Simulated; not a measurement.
Run report: Al16As16H (charge +1), geometry relaxation (part 3 of 4)

Continued. System: Al16As16H (defect cell, 33 atoms in the cell, total charge +1). Method: DFT PBE, scalar-relativistic, plane waves, PAW, no spin polarisation; cutoff 420 eV, 2×2×2 k-mesh, Gaussian smearing of 0.01 eV. The structure derives from a Materials Project entry. It belongs to a series of runs on one base structure; here: H interstitial, charge +1, atoms relaxed at the host's cell.

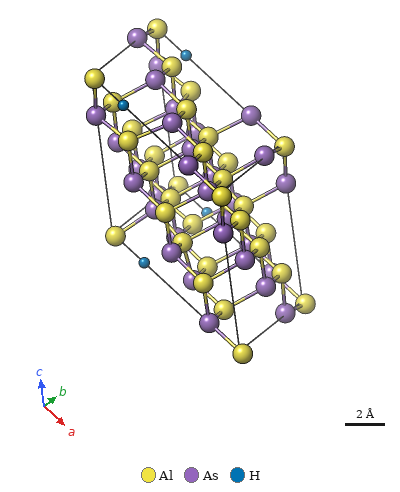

Fig. 1: The geometry at step 7 of the log (ball-and-stick view of the cell of the calculation, seen slightly off an axis).

**Trajectory as extended XYZ, continued**
```
33
Lattice="5.7279 5.7279 5.7279 -5.7279 5.7279 -5.7279 -5.7279 -5.7279 5.7279" Properties=species:S:1:pos:R:3:forces:R:3 step=4 energy=-86333.59994
Al   -5.7174    2.8882    2.8882    0.0015  -0.0064  -0.0064
Al   -0.0242    5.7384   -0.0242    0.0064   0.0015   0.0064
Al   -2.8397    2.8534    5.7037   -0.0064  -0.0015   0.0064
Al    0.0781    2.7859    2.7859    0.0135  -0.0135  -0.0135
Al    2.8882    5.7384    2.8882   -0.0064   0.0015  -0.0064
Al   -5.7522   -2.8397    2.8534    0.0064  -0.0064  -0.0015
Al   -0.0242   -0.0242    5.7384    0.0064   0.0064   0.0015
Al    2.8882    2.8882    5.7384   -0.0064  -0.0064   0.0015
Al    0.0781    0.0781    0.0781    0.0135   0.0135   0.0135
Al   -2.9420   -2.9420    5.8060   -0.0135  -0.0135   0.0135
Al   -2.8397    5.7037    2.8534   -0.0064   0.0064  -0.0015
Al   -5.7522    2.8534   -2.8397    0.0064  -0.0015  -0.0064
Al   -2.9420    5.8060   -2.9420   -0.0135   0.0135  -0.0135
Al   -5.7174   -0.0242   -0.0242    0.0015   0.0064   0.0064
Al   -2.8745    2.8882   -0.0242   -0.0015  -0.0064   0.0064
Al   -2.8745   -0.0242    2.8882   -0.0015   0.0064  -0.0064
As    4.3336    4.3336    4.3336   -0.0037  -0.0037  -0.0037
As   -1.4320    7.1599    1.4320    0.0000   0.0000   0.0000
As   -4.2959    4.2393   -4.2959    0.0000  -0.0012   0.0000
As   -1.3943    4.2582    4.2582   -0.0037   0.0037   0.0037
As   -4.2959    1.4320   -1.4320    0.0000   0.0000   0.0000
As   -1.4697    4.3336   -1.4697    0.0037  -0.0037   0.0037
As   -1.4320    1.4320    7.1599    0.0000   0.0000   0.0000
As   -4.2959   -1.4320    1.4320    0.0000   0.0000   0.0000
As   -1.4886    1.4320    1.4320   -0.0012   0.0000   0.0000
As    1.4320    4.3525    1.4320    0.0000   0.0012   0.0000
As   -4.2959   -4.2959    4.2393    0.0000   0.0000  -0.0012
As   -1.4697   -1.4697    4.3336    0.0037   0.0037  -0.0037
As    1.4320    1.4320    4.3525    0.0000   0.0000   0.0012
As   -7.1033    1.4320    1.4320    0.0012   0.0000   0.0000
As   -4.2959    4.2959    1.4320    0.0000   0.0000   0.0000
As   -4.2959    1.4320    4.2959    0.0000   0.0000   0.0000
H     1.4320    1.4320    1.4320    0.0000   0.0000   0.0000
33
Lattice="5.7279 5.7279 5.7279 -5.7279 5.7279 -5.7279 -5.7279 -5.7279 5.7279" Properties=species:S:1:pos:R:3:forces:R:3 step=5 energy=-86333.61077
Al   -5.7117    2.8947    2.8947   -0.0182  -0.0003  -0.0003
Al   -0.0308    5.7441   -0.0308    0.0003  -0.0182   0.0003
Al   -2.8332    2.8478    5.6971   -0.0003   0.0182   0.0003
Al    0.1155    2.7485    2.7485    0.0430  -0.0430  -0.0430
Al    2.8947    5.7441    2.8947   -0.0003  -0.0182  -0.0003
Al   -5.7587   -2.8332    2.8478    0.0003  -0.0003   0.0182
Al   -0.0308   -0.0308    5.7441    0.0003   0.0003  -0.0182
Al    2.8947    2.8947    5.7441   -0.0003  -0.0003  -0.0182
Al    0.1155    0.1155    0.1155    0.0430   0.0430   0.0430
Al   -2.9794   -2.9794    5.8434   -0.0430  -0.0430   0.0430
Al   -2.8332    5.6971    2.8478   -0.0003   0.0003   0.0182
Al   -5.7587    2.8478   -2.8332    0.0003   0.0182  -0.0003
Al   -2.9794    5.8434   -2.9794   -0.0430   0.0430  -0.0430
Al   -5.7117   -0.0308   -0.0308   -0.0182   0.0003   0.0003
Al   -2.8801    2.8947   -0.0308    0.0182  -0.0003   0.0003
Al   -2.8801   -0.0308    2.8947    0.0182   0.0003  -0.0003
As    4.3467    4.3467    4.3467    0.0037   0.0037   0.0037
As   -1.4320    7.1599    1.4320    0.0000   0.0000   0.0000
As   -4.2959    4.2188   -4.2959    0.0000  -0.0351   0.0000
As   -1.3812    4.2452    4.2452    0.0037  -0.0037  -0.0037
As   -4.2959    1.4320   -1.4320    0.0000   0.0000   0.0000
As   -1.4827    4.3467   -1.4827   -0.0037   0.0037  -0.0037
As   -1.4320    1.4320    7.1599    0.0000   0.0000   0.0000
As   -4.2959   -1.4320    1.4320    0.0000   0.0000   0.0000
As   -1.5091    1.4320    1.4320   -0.0351   0.0000   0.0000
As    1.4320    4.3731    1.4320    0.0000   0.0351   0.0000
As   -4.2959   -4.2959    4.2188    0.0000   0.0000  -0.0351
As   -1.4827   -1.4827    4.3467   -0.0037  -0.0037   0.0037
As    1.4320    1.4320    4.3731    0.0000   0.0000   0.0351
As   -7.0828    1.4320    1.4320    0.0351   0.0000   0.0000
As   -4.2959    4.2959    1.4320    0.0000   0.0000   0.0000
As   -4.2959    1.4320    4.2959    0.0000   0.0000   0.0000
H     1.4320    1.4320    1.4320    0.0000   0.0000   0.0000
33
Lattice="5.7279 5.7279 5.7279 -5.7279 5.7279 -5.7279 -5.7279 -5.7279 5.7279" Properties=species:S:1:pos:R:3:forces:R:3 step=6 energy=-86333.56013 accepted=F
Al   -5.7009    2.9173    2.9173   -0.0583   0.0762   0.0762
Al   -0.0533    5.7549   -0.0533   -0.0762  -0.0583  -0.0762
Al   -2.8107    2.8369    5.6746    0.0762   0.0583  -0.0762
Al    0.2288    2.6351    2.6351   -0.2384   0.2384   0.2384
Al    2.9173    5.7549    2.9173    0.0762  -0.0583   0.0762
Al   -5.7812   -2.8107    2.8369   -0.0762   0.0762   0.0583
Al   -0.0533   -0.0533    5.7549   -0.0762  -0.0762  -0.0583
Al    2.9173    2.9173    5.7549    0.0762   0.0762  -0.0583
Al    0.2288    0.2288    0.2288   -0.2384  -0.2384  -0.2384
Al   -3.0928   -3.0928    5.9567    0.2384   0.2384  -0.2384
Al   -2.8107    5.6746    2.8369    0.0762  -0.0762   0.0583
Al   -5.7812    2.8369   -2.8107   -0.0762   0.0583   0.0762
Al   -3.0928    5.9567   -3.0928    0.2384  -0.2384   0.2384
Al   -5.7009   -0.0533   -0.0533   -0.0583  -0.0762  -0.0762
Al   -2.8910    2.9173   -0.0533    0.0583   0.0762  -0.0762
Al   -2.8910   -0.0533    2.9173    0.0583  -0.0762   0.0762
As    4.3874    4.3874    4.3874   -0.0172  -0.0172  -0.0172
As   -1.4320    7.1599    1.4320    0.0000   0.0000   0.0000
As   -4.2959    4.1559   -4.2959    0.0000   0.3086   0.0000
As   -1.3405    4.2045    4.2045   -0.0172   0.0172   0.0172
As   -4.2959    1.4320   -1.4320    0.0000   0.0000   0.0000
As   -1.5234    4.3874   -1.5234    0.0172  -0.0172   0.0172
As   -1.4320    1.4320    7.1599    0.0000   0.0000   0.0000
As   -4.2959   -1.4320    1.4320    0.0000   0.0000   0.0000
As   -1.5721    1.4320    1.4320    0.3086   0.0000   0.0000
As    1.4320    4.4360    1.4320    0.0000  -0.3086   0.0000
As   -4.2959   -4.2959    4.1559    0.0000   0.0000   0.3086
As   -1.5234   -1.5234    4.3874    0.0172   0.0172  -0.0172
As    1.4320    1.4320    4.4360    0.0000   0.0000  -0.3086
As   -7.0198    1.4320    1.4320   -0.3086   0.0000   0.0000
As   -4.2959    4.2959    1.4320    0.0000   0.0000   0.0000
As   -4.2959    1.4320    4.2959    0.0000   0.0000   0.0000
H     1.4320    1.4320    1.4320    0.0000   0.0000   0.0000
33
Lattice="5.7279 5.7279 5.7279 -5.7279 5.7279 -5.7279 -5.7279 -5.7279 5.7279" Properties=species:S:1:pos:R:3:forces:R:3 step=7 energy=-86333.62382
Al   -5.7161    2.9009    2.9009    0.0328  -0.0198  -0.0198
Al   -0.0369    5.7398   -0.0369    0.0198   0.0328   0.0198
Al   -2.8270    2.8521    5.6910   -0.0198  -0.0328   0.0198
Al    0.1357    2.7283    2.7283    0.0715  -0.0715  -0.0715
Al    2.9009    5.7398    2.9009   -0.0198   0.0328  -0.0198
Al   -5.7649   -2.8270    2.8521    0.0198  -0.0198  -0.0328
Al   -0.0369   -0.0369    5.7398    0.0198   0.0198   0.0328
Al    2.9009    2.9009    5.7398   -0.0198  -0.0198   0.0328
Al    0.1357    0.1357    0.1357    0.0715   0.0715   0.0715
Al   -2.9996   -2.9996    5.8636   -0.0715  -0.0715   0.0715
Al   -2.8270    5.6910    2.8521   -0.0198   0.0198  -0.0328
Al   -5.7649    2.8521   -2.8270    0.0198  -0.0328  -0.0198
Al   -2.9996    5.8636   -2.9996   -0.0715   0.0715  -0.0715
Al   -5.7161   -0.0369   -0.0369    0.0328   0.0198   0.0198
Al   -2.8758    2.9009   -0.0369   -0.0328  -0.0198   0.0198
Al   -2.8758   -0.0369    2.9009   -0.0328   0.0198  -0.0198
As    4.3588    4.3588    4.3588   -0.0162  -0.0162  -0.0162
As   -1.4320    7.1599    1.4320    0.0000   0.0000   0.0000
As   -4.2959    4.2115   -4.2959    0.0000  -0.0522   0.0000
As   -1.3691    4.2331    4.2331   -0.0162   0.0162   0.0162
As   -4.2959    1.4320   -1.4320    0.0000   0.0000   0.0000
As   -1.4948    4.3588   -1.4948    0.0162  -0.0162   0.0162
As   -1.4320    1.4320    7.1599    0.0000   0.0000   0.0000
As   -4.2959   -1.4320    1.4320    0.0000   0.0000   0.0000
As   -1.5165    1.4320    1.4320   -0.0522   0.0000   0.0000
As    1.4320    4.3804    1.4320    0.0000   0.0522   0.0000
As   -4.2959   -4.2959    4.2115    0.0000   0.0000  -0.0522
As   -1.4948   -1.4948    4.3588    0.0162   0.0162  -0.0162
As    1.4320    1.4320    4.3804    0.0000   0.0000   0.0522
As   -7.0754    1.4320    1.4320    0.0522   0.0000   0.0000
As   -4.2959    4.2959    1.4320    0.0000   0.0000   0.0000
As   -4.2959    1.4320    4.2959    0.0000   0.0000   0.0000
H     1.4320    1.4320    1.4320    0.0000   0.0000   0.0000
33
Lattice="5.7279 5.7279 5.7279 -5.7279 5.7279 -5.7279 -5.7279 -5.7279 5.7279" Properties=species:S:1:pos:R:3:forces:R:3 step=8 energy=-86333.65321
Al   -5.7141    2.9129    2.9129    0.0377  -0.0016  -0.0016
Al   -0.0489    5.7417   -0.0489    0.0016   0.0377   0.0016
Al   -2.8150    2.8501    5.6790   -0.0016  -0.0377   0.0016
Al    0.1929    2.6711    2.6711   -0.0559   0.0559   0.0559
Al    2.9129    5.7417    2.9129   -0.0016   0.0377  -0.0016
Al   -5.7769   -2.8150    2.8501    0.0016  -0.0016  -0.0377
Al   -0.0489   -0.0489    5.7417    0.0016   0.0016   0.0377
Al    2.9129    2.9129    5.7417   -0.0016  -0.0016   0.0377
Al    0.1929    0.1929    0.1929   -0.0559  -0.0559  -0.0559
Al   -3.0568   -3.0568    5.9208    0.0559   0.0559  -0.0559
Al   -2.8150    5.6790    2.8501   -0.0016   0.0016  -0.0377
Al   -5.7769    2.8501   -2.8150    0.0016  -0.0377  -0.0016
Al   -3.0568    5.9208   -3.0568    0.0559  -0.0559   0.0559
Al   -5.7141   -0.0489   -0.0489    0.0377   0.0016   0.0016
Al   -2.8778    2.9129   -0.0489   -0.0377  -0.0016   0.0016
Al   -2.8778   -0.0489    2.9129   -0.0377   0.0016  -0.0016
As    4.3783    4.3783    4.3783   -0.0074  -0.0074  -0.0074
As   -1.4320    7.1599    1.4320    0.0000   0.0000   0.0000
As   -4.2959    4.1856   -4.2959    0.0000   0.0511   0.0000
As   -1.3496    4.2136    4.2136   -0.0074   0.0074   0.0074
As   -4.2959    1.4320   -1.4320    0.0000   0.0000   0.0000
As   -1.5143    4.3783   -1.5143    0.0074  -0.0074   0.0074
As   -1.4320    1.4320    7.1599    0.0000   0.0000   0.0000
As   -4.2959   -1.4320    1.4320    0.0000   0.0000   0.0000
As   -1.5423    1.4320    1.4320    0.0511   0.0000   0.0000
As    1.4320    4.4063    1.4320    0.0000  -0.0511   0.0000
As   -4.2959   -4.2959    4.1856    0.0000   0.0000   0.0511
As   -1.5143   -1.5143    4.3783    0.0074   0.0074  -0.0074
As    1.4320    1.4320    4.4063    0.0000   0.0000  -0.0511
As   -7.0495    1.4320    1.4320   -0.0511   0.0000   0.0000
As   -4.2959    4.2959    1.4320    0.0000   0.0000   0.0000
As   -4.2959    1.4320    4.2959    0.0000   0.0000   0.0000
H     1.4320    1.4320    1.4320    0.0000   0.0000   0.0000
33
Lattice="5.7279 5.7279 5.7279 -5.7279 5.7279 -5.7279 -5.7279 -5.7279 5.7279" Properties=species:S:1:pos:R:3:forces:R:3 step=9 energy=-86333.25300 accepted=F
Al   -5.6429    2.8795    2.8795   -0.5778   0.1948   0.1948
Al   -0.0156    5.8129   -0.0156   -0.1948  -0.5778  -0.1948
Al   -2.8484    2.7789    5.7123    0.1948   0.5778  -0.1948
Al    0.1477    2.7163    2.7163   -0.0511   0.0511   0.0511
Al    2.8795    5.8129    2.8795    0.1948  -0.5778   0.1948
Al   -5.7435   -2.8484    2.7789   -0.1948   0.1948   0.5778
Al   -0.0156   -0.0156    5.8129   -0.1948  -0.1948  -0.5778
Al    2.8795    2.8795    5.8129    0.1948   0.1948  -0.5778
Al    0.1477    0.1477    0.1477   -0.0511  -0.0511  -0.0511
Al   -3.0116   -3.0116    5.8756    0.0511   0.0511  -0.0511
Al   -2.8484    5.7123    2.7789    0.1948  -0.1948   0.5778
Al   -5.7435    2.7789   -2.8484   -0.1948   0.5778   0.1948
Al   -3.0116    5.8756   -3.0116    0.0511  -0.0511   0.0511
Al   -5.6429   -0.0156   -0.0156   -0.5778  -0.1948  -0.1948
Al   -2.9490    2.8795   -0.0156    0.5778   0.1948  -0.1948
Al   -2.9490   -0.0156    2.8795    0.5778  -0.1948   0.1948
As    4.2919    4.2919    4.2919    0.2314   0.2314   0.2314
As   -1.4320    7.1599    1.4320    0.0000   0.0000   0.0000
As   -4.2959    4.1752   -4.2959    0.0000   0.1430   0.0000
As   -1.4360    4.3000    4.3000    0.2314  -0.2314  -0.2314
As   -4.2959    1.4320   -1.4320    0.0000   0.0000   0.0000
As   -1.4279    4.2919   -1.4279   -0.2314   0.2314  -0.2314
As   -1.4320    1.4320    7.1599    0.0000   0.0000   0.0000
As   -4.2959   -1.4320    1.4320    0.0000   0.0000   0.0000
As   -1.5527    1.4320    1.4320    0.1430   0.0000   0.0000
As    1.4320    4.4167    1.4320    0.0000  -0.1430   0.0000
As   -4.2959   -4.2959    4.1752    0.0000   0.0000   0.1430
As   -1.4279   -1.4279    4.2919   -0.2314  -0.2314   0.2314
As    1.4320    1.4320    4.4167    0.0000   0.0000  -0.1430
As   -7.0392    1.4320    1.4320   -0.1430   0.0000   0.0000
As   -4.2959    4.2959    1.4320    0.0000   0.0000   0.0000
As   -4.2959    1.4320    4.2959    0.0000   0.0000   0.0000
H     1.4320    1.4320    1.4320    0.0000   0.0000   0.0000
33
Lattice="5.7279 5.7279 5.7279 -5.7279 5.7279 -5.7279 -5.7279 -5.7279 5.7279" Properties=species:S:1:pos:R:3:forces:R:3 step=10 energy=-86333.66055
Al   -5.7109    2.9094    2.9094    0.0050  -0.0024  -0.0024
Al   -0.0455    5.7450   -0.0455    0.0024   0.0050   0.0024
Al   -2.8185    2.8469    5.6824   -0.0024  -0.0050   0.0024
Al    0.1795    2.6844    2.6844   -0.0057   0.0057   0.0057
Al    2.9094    5.7450    2.9094   -0.0024   0.0050  -0.0024
Al   -5.7734   -2.8185    2.8469    0.0024  -0.0024  -0.0050
Al   -0.0455   -0.0455    5.7450    0.0024   0.0024   0.0050
Al    2.9094    2.9094    5.7450   -0.0024  -0.0024   0.0050
Al    0.1795    0.1795    0.1795   -0.0057  -0.0057  -0.0057
Al   -3.0435   -3.0435    5.9074    0.0057   0.0057  -0.0057
Al   -2.8185    5.6824    2.8469   -0.0024   0.0024  -0.0050
Al   -5.7734    2.8469   -2.8185    0.0024  -0.0050  -0.0024
Al   -3.0435    5.9074   -3.0435    0.0057  -0.0057   0.0057
Al   -5.7109   -0.0455   -0.0455    0.0050   0.0024   0.0024
Al   -2.8810    2.9094   -0.0455   -0.0050  -0.0024   0.0024
Al   -2.8810   -0.0455    2.9094   -0.0050   0.0024  -0.0024
As    4.3719    4.3719    4.3719   -0.0048  -0.0048  -0.0048
As   -1.4320    7.1599    1.4320    0.0000   0.0000   0.0000
As   -4.2959    4.1917   -4.2959    0.0000   0.0028   0.0000
As   -1.3560    4.2200    4.2200   -0.0048   0.0048   0.0048
As   -4.2959    1.4320   -1.4320    0.0000   0.0000   0.0000
As   -1.5079    4.3719   -1.5079    0.0048  -0.0048   0.0048
As   -1.4320    1.4320    7.1599    0.0000   0.0000   0.0000
As   -4.2959   -1.4320    1.4320    0.0000   0.0000   0.0000
As   -1.5362    1.4320    1.4320    0.0028   0.0000   0.0000
As    1.4320    4.4002    1.4320    0.0000  -0.0028   0.0000
As   -4.2959   -4.2959    4.1917    0.0000   0.0000   0.0028
As   -1.5079   -1.5079    4.3719    0.0048   0.0048  -0.0048
As    1.4320    1.4320    4.4002    0.0000   0.0000  -0.0028
As   -7.0556    1.4320    1.4320   -0.0028   0.0000   0.0000
As   -4.2959    4.2959    1.4320    0.0000   0.0000   0.0000
As   -4.2959    1.4320    4.2959    0.0000   0.0000   0.0000
H     1.4320    1.4320    1.4320    0.0000   0.0000   0.0000
```

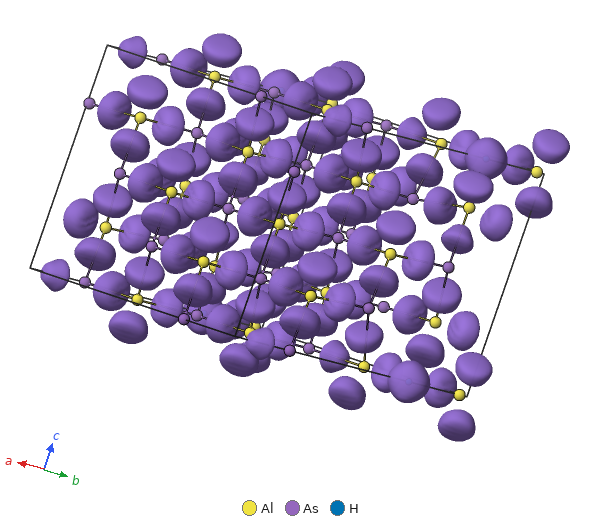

Fig. 2: Isosurface of the electron localisation function at 0.75 (purple), seen at an oblique angle. Core shells and regions of very low density are left out. Sticks mark near contacts. The outline is the calculation cell. The ELF exceeds this value in 64 regions between bonded Al–As atoms (shared pairs) and one region around a hydrogen nucleus, counted in one cell of 33 atoms.  Values along some short contacts: Al–As (2.47 Å): the ELF peaks at about 0.90 between the atoms, as expected for localised, shared-pair bonding. The fields are those of the smooth PAW valence density.

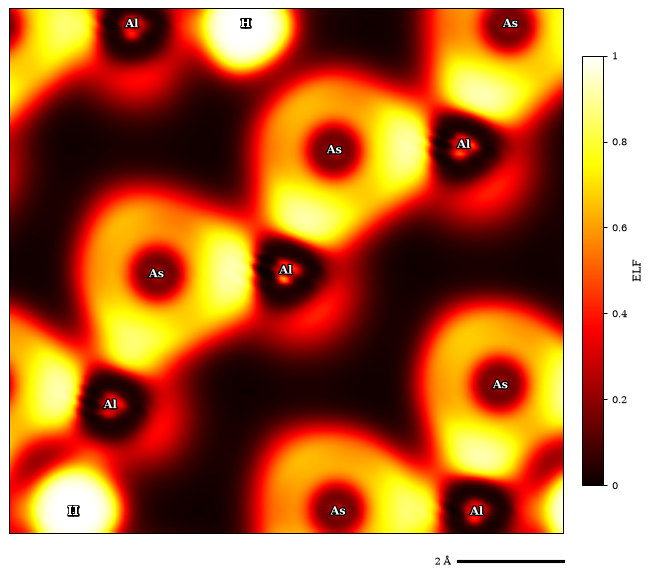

Fig. 3: ELF on the (11̄0) plane of the calculation cell. The section cuts through Al, As and H sites.

This output came from the following input.

Time and hardware: the PBE relaxation behind this (33 atoms in its input) took 2.4 min (wall time) on 4 threads of Intel Xeon Platinum 8259CL (Skylake/Cascade Lake), with a peak memory of 2.3 GiB. Command: `dft run input.yaml --threads 4 --pin off --max-ram 8192MiB --backend cpu --events-out ev --progress --plain --runs-dir out`. The machine was shared with other jobs. The program was a development build.
